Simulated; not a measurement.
# Calculations on BiTe

## 1. Vibrations

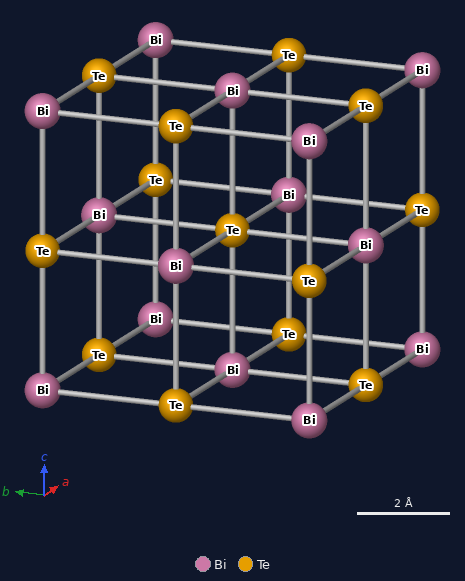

Phonons of solid BiTe at 0.98 times its rest volume, space group Fm-3m (No. 225), at the zone centre. The picture is a ball-and-stick view of the conventional cell (4 times the calculation's cell), seen from a free direction. Lengths and directions refer to the drawn axes.

Theory: DFT PBEsol, scalar-relativistic, plane waves, PAW. Settings: plane-wave cutoff 420 eV; k-point mesh 12 × 12 × 12; occupations fermi dirac; smearing width 0.15 eV; no spin polarisation.

The frequencies depend somewhat on the k-mesh and the smearing.

Give the spectrum at this point.

Answer. The calculation's cell holds 2 atoms, so there are 3 optical modes, in 1 level. The optical modes span T₁u. No level is unstable.

```tsv
level	symmetry	frequency (cm⁻¹)	activity
1	T₁u	103	infrared-active
```

In this calculation the crystal has no gap, so free carriers would screen its infrared response.

The modes drawn as arrows (one member of each degenerate set):

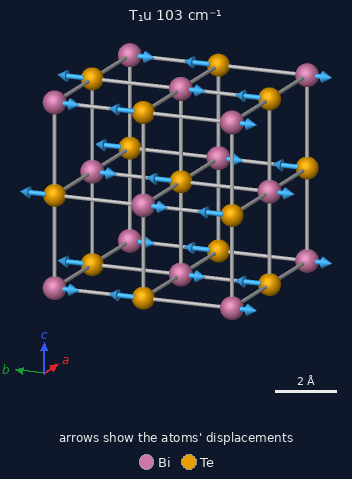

## 2. One mode

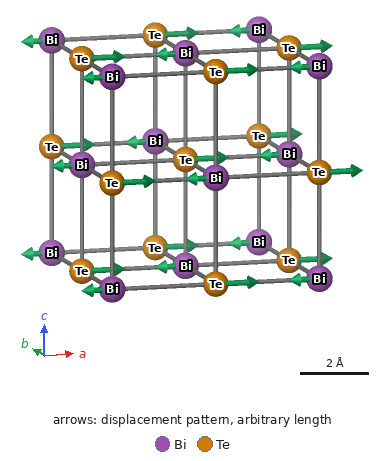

One vibrational mode of solid BiTe at 1.02 times its rest volume at the zone centre. The green arrows give the relative displacements of the atoms. The picture is a ball-and-stick view of the conventional cell (4 times the calculation's cell), seen slightly off an axis. Lengths and directions refer to the drawn axes.

Computed with DFT PBEsol, scalar-relativistic, plane waves, PAW.

Input
```yaml
crystal:
  lattice:
    - [0.0, 3.2217742655, 3.2217742655]
    - [3.2217742655, 0.0, 3.2217742655]
    - [3.2217742655, 3.2217742655, 0.0]
  atoms:
    - { symbol: Bi, position: [0.0, 0.0, 0.0] }
    - { symbol: Te, position: [0.5, 0.5, 0.5] }
basis:
  ecutwfc: 420
kpoints:
  mp_grid: { grid: [12, 12, 12] }
hamiltonian:
  xc: pbesol
scf:
  occupations: { method: fermi_dirac, width: 0.15 }
output:
  eigenvalues: true
phonons:
  method: dfpt
  eigenvectors: true
  qmesh: [2, 2, 2]
  temperatures: { t_max: 1000, t_step: 100 }
  qpath:
    path:
      - [[0.0, 0.0, 0.0], [0.5, 0.0, 0.5], [0.625, 0.25, 0.625]]
      - [[0.375, 0.375, 0.75], [0.0, 0.0, 0.0], [0.5, 0.5, 0.5], [0.5, 0.25, 0.75], [0.5, 0.0, 0.5]]
    npoints: 8
```

Launched with:
```bash
dft run input.yaml --threads 2 --pin off --max-ram 7168MiB --backend cpu --events-out ev --progress --plain --runs-dir out
```

The frequencies depend somewhat on the k-mesh and the smearing.

> Give the symmetry, activity and frequency of this mode.

This is the T₁u mode (triply degenerate; one member of the set is drawn) at 11.3 meV, the only optical level, infrared-active by symmetry. The Te sublattice moves against the Bi sublattice, along a; it stretches short Bi–Te bonds (3.22 Å); the kinetic energy is shared as Te 62 %, Bi 38 %. In this calculation the crystal has no gap, so free carriers would screen its infrared response.

## 3. Softest mode

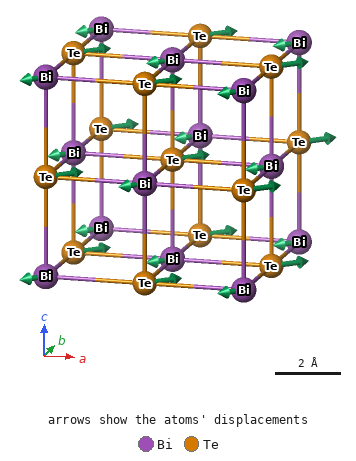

The lowest optical mode of a crystal of BiTe, space group Fm-3m (No. 225), at the zone centre. The green arrows give the relative displacements of the atoms. A ball-and-stick model of the conventional cell (4 times the calculation's cell), seen slightly off an axis. Lengths and directions refer to the drawn axes.

The calculation used DFT PBEsol, scalar-relativistic, plane waves, PAW.

Input
```yaml
crystal:
  lattice:
    - [0.0, 3.2005777685, 3.2005777685]
    - [3.2005777685, 0.0, 3.2005777685]
    - [3.2005777685, 3.2005777685, 0.0]
  atoms:
    - { symbol: Bi, position: [0.0, 0.0, 0.0] }
    - { symbol: Te, position: [0.5, 0.5, 0.5] }
basis:
  ecutwfc: 420
kpoints:
  mp_grid: { grid: [12, 12, 12] }
hamiltonian:
  xc: pbesol
scf:
  occupations: { method: fermi_dirac, width: 0.15 }
output:
  eigenvalues: true
phonons:
  method: dfpt
  eigenvectors: true
  qmesh: [2, 2, 2]
  temperatures: { t_max: 1000, t_step: 100 }
  qpath:
    path:
      - [[0.0, 0.0, 0.0], [0.5, 0.0, 0.5], [0.625, 0.25, 0.625]]
      - [[0.375, 0.375, 0.75], [0.0, 0.0, 0.0], [0.5, 0.5, 0.5], [0.5, 0.25, 0.75], [0.5, 0.0, 0.5]]
    npoints: 8
```

Launched with:
```bash
dft run input.yaml --threads 2 --pin off --max-ram 7168MiB --backend cpu --events-out ev --progress --plain --runs-dir out
```

The frequencies depend somewhat on the k-mesh and the smearing.

> Is the structure stable against all modes at this point?

Yes: this softest mode has a real frequency, and so have all others here. That speaks for this wave vector alone: the rest of the zone isn't judged here. This is the T₁u mode (triply degenerate; one member of the set is drawn) at 97 cm⁻¹, the only optical level, infrared-active by symmetry. The Te sublattice moves against the Bi sublattice, along [1 1 0]; the kinetic energy is shared as Te 62 %, Bi 38 %. In this calculation the crystal has no gap, so free carriers would screen its infrared response.

Time and hardware: 3 timed runs behind this (PBEsol phonon) took 1.8 to 1.9 min of wall time each, on 2 threads of AMD EPYC 7B13 (Zen 3). The hosts were shared, and the program was a development build.
